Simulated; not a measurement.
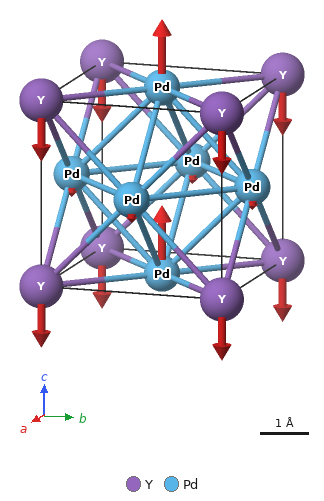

The lowest optical mode of a crystal of YPd₃, space group Pm-3m (No. 221), at the zone centre. Displacements are drawn as red arrows; their common scale and sign are arbitrary. Style: ball-and-stick. Shown: the cell of the calculation, slightly off an axis.

Theory: DFT LDA, scalar-relativistic, plane waves, PAW.

Input file:
```yaml
crystal:
  lattice:
    - [4.016429002, 0.0, 0.0]
    - [0.0, 4.016429002, 0.0]
    - [0.0, 0.0, 4.016429002]
  atoms:
    - { symbol: "Y", position: [0.0, 0.0, 0.0] }
    - { symbol: Pd, position: [0.0, 0.5, 0.5] }
    - { symbol: Pd, position: [0.5, 0.0, 0.5] }
    - { symbol: Pd, position: [0.5, 0.5, 0.0] }
basis:
  ecutwfc: 420
kpoints:
  mp_grid: { grid: [10, 10, 10] }
hamiltonian:
  xc: lda
scf:
  occupations: { method: fermi_dirac, width: 0.15 }
output:
  eigenvalues: true
phonons:
  method: dfpt
  eigenvectors: true
```

Launched with:
```bash
dft run input.yaml --threads 1 --pin off --max-ram 3072MiB --backend cpu --events-out ev --progress --plain --runs-dir out
```

The frequencies depend somewhat on the k-mesh and the smearing.

Question: Is this crystal at a minimum with respect to the drawn distortion?

Answer: Yes: this softest mode has a real frequency, and so have all others here. That speaks for this wave vector alone: the rest of the zone isn't judged here. This is the T₁u mode (triply degenerate; one member of the set is drawn) at 133 cm⁻¹, the lowest optical level, infrared-active by symmetry. All motion is along c; the kinetic energy is shared as Pd 66 %, Y 34 %. In this calculation the crystal has no gap, so free carriers would screen its infrared response.

Time and hardware: a run of the LDA phonon calculation behind this took 4 min (wall time) on one thread of Arm Neoverse V1, with a peak memory of 1.6 GiB. The host was shared with other jobs. The program was a development build.
